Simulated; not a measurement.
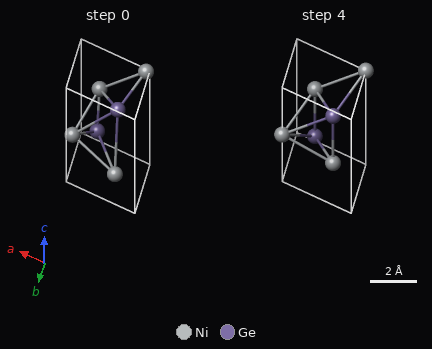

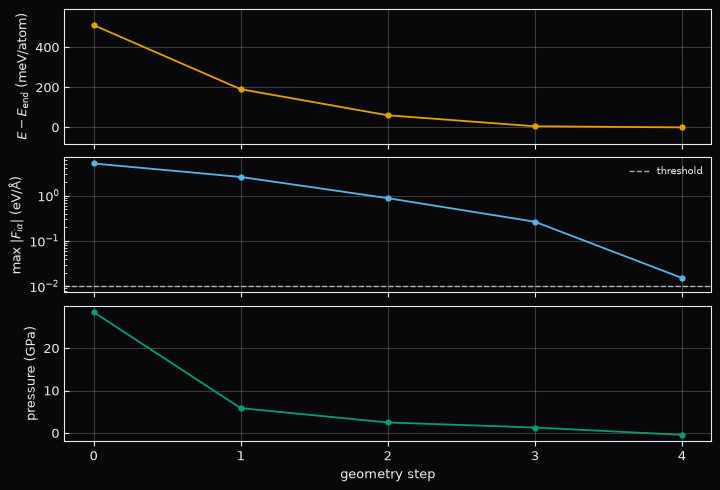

First and last geometry of a relaxation of crystalline Ni2Ge (set up in P1), with the history of the run. Style: ball-and-stick. Shown: the cell of the calculation, reduced to other axes, from a free direction. Lengths and directions refer to the drawn axes.

Case: all atoms moved at random, sigma 0.25 Å for each component; relaxed back.

All numbers below come from an electronic-structure code, DFT PBEsol, scalar-relativistic, plane waves, PAW. Settings: plane-wave cutoff 420 eV; k-point mesh 12 × 12 × 8; occupations gaussian; smearing width 0.15 eV; no spin polarisation; cell and atoms relaxed; force threshold 0.01 eV/Å; at most 80 steps.

> Did the run converge, and what did it change?

The run was cut off at its time limit before it had confirmed the relaxation, so the last structure need not be the relaxed one. After 4 geometry steps the energy has fallen by 511 meV per atom. The largest force component goes from 5.1 to 0.015 eV/Å. The pressure goes from 28.50 to −0.42 GPa. The atom that moves furthest relative to the cell is a Ni atom (0.58 Å along [0 −3 1]). Largest moves by element: Ni 0.58 Å, Ge 0.39 Å. The volume changes by +0.3 %, with a 3.972 → 3.987 Å (+0.4 %), b unchanged at 3.972 Å, c 5.014 → 5.021 Å (+0.1 %), α 90.0° → 89.8°, γ 120.0° → 120.2°. Near-neighbour distances that change, for instance: Ni–Ni 3.380 → 2.613 Å, Ge–Ni 1.971 → 2.603 Å, Ni–Ni 2.039 → 2.613 Å, Ge–Ni 3.064 → 2.510 Å. Within 0.06 Å the space group is P1 at the start and P6_3/mmc at the end; at a tighter tolerance small leftover displacements or strains of the cell lower it. The run took 17 min on 2 threads of Arm Neoverse V1 (shared host), peak memory 1.8 GiB.

```tsv
step	E − E(0), meV/atom	largest force component, eV/Å	pressure, GPa	volume, Å³/atom
0	0.00	5.0910	28.50	11.418
1	-320.00	2.5713	5.88	11.864
2	-450.46	0.8765	2.49	11.574
3	-505.37	0.2647	1.31	11.368
4	-510.92	0.0152	-0.42	11.447
```

Limits of the set-up: an element that often carries a moment was run without spin polarisation.
